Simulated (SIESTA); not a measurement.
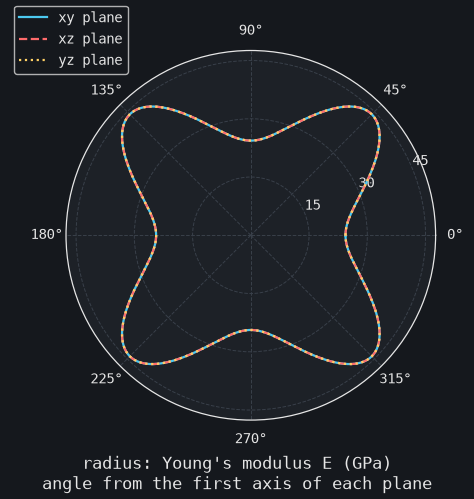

The picture above shows the Young's modulus as a function of direction in the xy, xz and yz planes.

Method: DFT in numerical atomic orbitals with pseudopotentials, no spin polarisation; elastic constants in Voigt order on the axes of the given cell (SIESTA 5.4.2). Level: PBEsol.

For which of these solids was it computed?
A. Si, Fd-3m (No. 227), 20.3 Å³/atom
B. CdSe, F-43m (No. 216), 28.2 Å³/atom
C. NbC, Fm-3m (No. 225), 11.2 Å³/atom
D. ZrN, Fm-3m (No. 225), 12.0 Å³/atom

Answer. B, CdSe: E along x, y, z: 24.4, 24.4, 24.4 GPa. The others give: NbC, E along x, y, z: 712, 712, 712 GPa; ZrN, E along x, y, z: 477, 477, 477 GPa; Si, E along x, y, z: 116, 116, 116 GPa.

For CdSe, limits of the calculation: mulliken charges of long orbitals.

For NbC, limits of the calculation: mulliken charges of long orbitals.

For Si, limits of the calculation: mulliken charges of long orbitals.

For ZrN, limits of the calculation: mulliken charges of long orbitals.

Time and hardware: 15 timed runs behind this (inputs of 2 atoms) took 43 s to 15 min of wall time each (median 46 s), on one thread of various AMD EPYC, Arm Neoverse and Intel Xeon processors. The hosts were shared with other jobs, which can slow a run.
